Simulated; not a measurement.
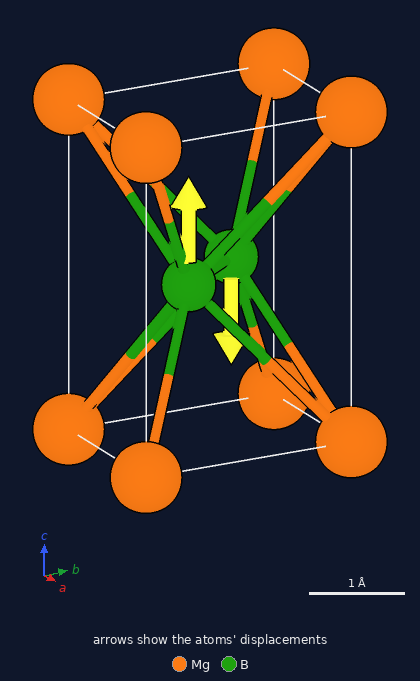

One vibrational mode of crystalline MgB₂ at the zone centre. The yellow arrows give the relative displacements of the atoms. The picture is a ball-and-stick view of the cell of the calculation, seen slightly off an axis.

All numbers below come from DFT PBE, scalar-relativistic, plane waves, PAW.

The input:
```yaml
crystal:
  lattice:
    - [3.0758042356, 0.0, 0.0]
    - [-1.5379021178, 2.6637246051, 0.0]
    - [0.0, 0.0, 3.5247196372]
  atoms:
    - { symbol: Mg, position: [0.0, 0.0, 0.0] }
    - { symbol: B, position: [0.3333333333, 0.6666666667, 0.5] }
    - { symbol: B, position: [0.6666666667, 0.3333333333, 0.5] }
basis:
  ecutwfc: 420
kpoints:
  mp_grid: { grid: [18, 18, 12] }
hamiltonian:
  xc: pbe
scf:
  occupations: { method: fermi_dirac, width: 0.15 }
output:
  eigenvalues: true
phonons:
  method: dfpt
  eigenvectors: true
```

Run as
```bash
dft run input.yaml --threads 1 --pin off --max-ram 3072MiB --backend cpu --events-out ev --progress --plain --runs-dir out
```

The frequencies depend somewhat on the k-mesh and the smearing.

> What mode is this, and where does it lie in the spectrum?

This is the B₁g mode at 686 cm⁻¹, the highest optical level, silent by symmetry (neither infrared- nor Raman-active). The Mg atoms stay at rest; all motion is along c; atoms of one kind move against one another, with no net shift of their sublattice.

Cost: the PBE phonon run behind this needed 2.5 min (wall time) on one thread of Intel Xeon at 2.5 GHz (Skylake/Cascade Lake), with a peak memory of 0.92 GiB. The host was shared with other jobs. The program was a development build.
